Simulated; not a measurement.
Cell and atoms:

```yaml
crystal:
  lattice:
    - [5.63325, 0.00000, 0.00000]
    - [0.00000, 5.63325, 0.00000]
    - [0.00000, 0.00000, 5.63325]
  atoms:
    - { symbol: Zn, position: [0.00000, 0.00000, 0.00000] }
    - { symbol: Se, position: [0.25000, 0.25000, 0.25000] }
    - { symbol: Zn, position: [0.00000, 0.50000, 0.50000] }
    - { symbol: Se, position: [0.25000, 0.75000, 0.75000] }
    - { symbol: Zn, position: [0.50000, 0.00000, 0.50000] }
    - { symbol: Se, position: [0.75000, 0.25000, 0.75000] }
    - { symbol: Zn, position: [0.50000, 0.50000, 0.00000] }
    - { symbol: Se, position: [0.75000, 0.75000, 0.25000] }
```

Question: Say what kind of structure these coordinates give.

Answer: The material is ZnSe. Space group: F-43m (No. 216). Lattice: face-centred cubic. The structure is of the kind named zinc blende (sphalerite type). There are 8 atoms in the cell: 4 Zn, 4 Se. Each Zn atom is coordinated by four Se in a tetrahedral arrangement at 2.44 Å. The Se atoms are each bonded to four Zn in a tetrahedral arrangement at 2.44 Å. The bonds build a three-dimensional framework.

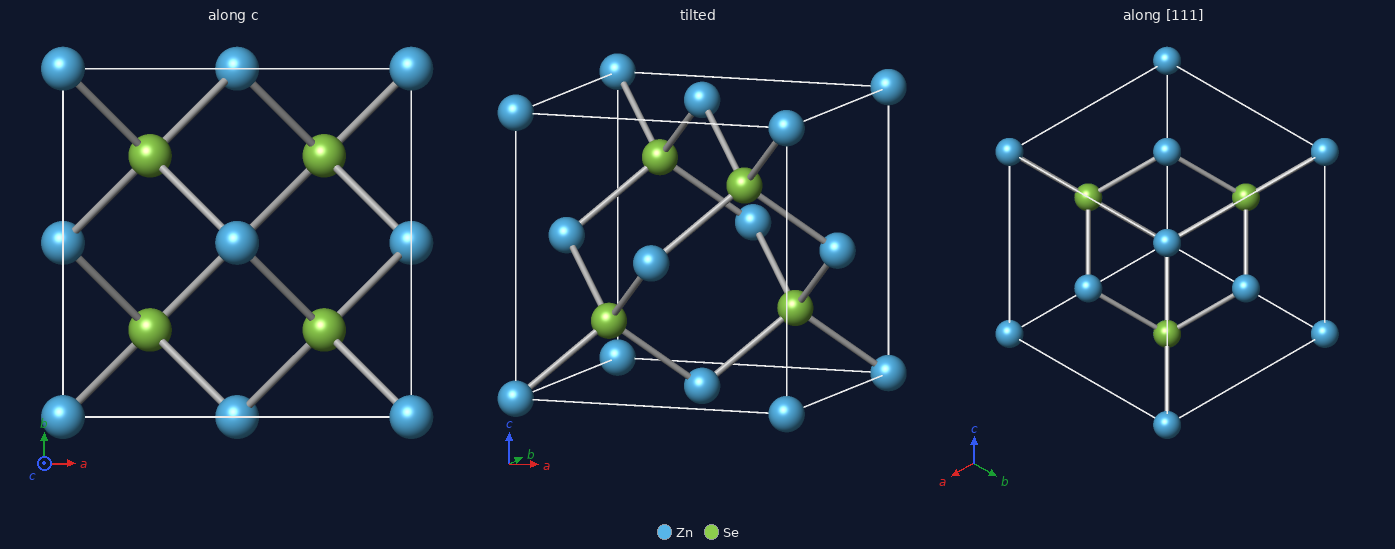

The crystal in a ball-and-stick representation, seen along the c axis, slightly off an axis and along [111]. The parallelepiped is the conventional unit cell.

The initial geometry was a structure listed in the Materials Project. Relaxation method: unnamed code, DFT PBEsol, scalar-relativistic, plane waves, PAW.

The PBEsol cell relaxation behind this (2 atoms in its input) took 2.8 s (wall time) on 8 threads of Arm Neoverse V1, with a peak memory of 0.41 GiB. Command: `dft run input.yaml --threads 8 --pin off --max-ram 16384MiB --backend cpu --events-out ev --progress --plain --runs-dir out`. The host was shared, and the program was a development build.
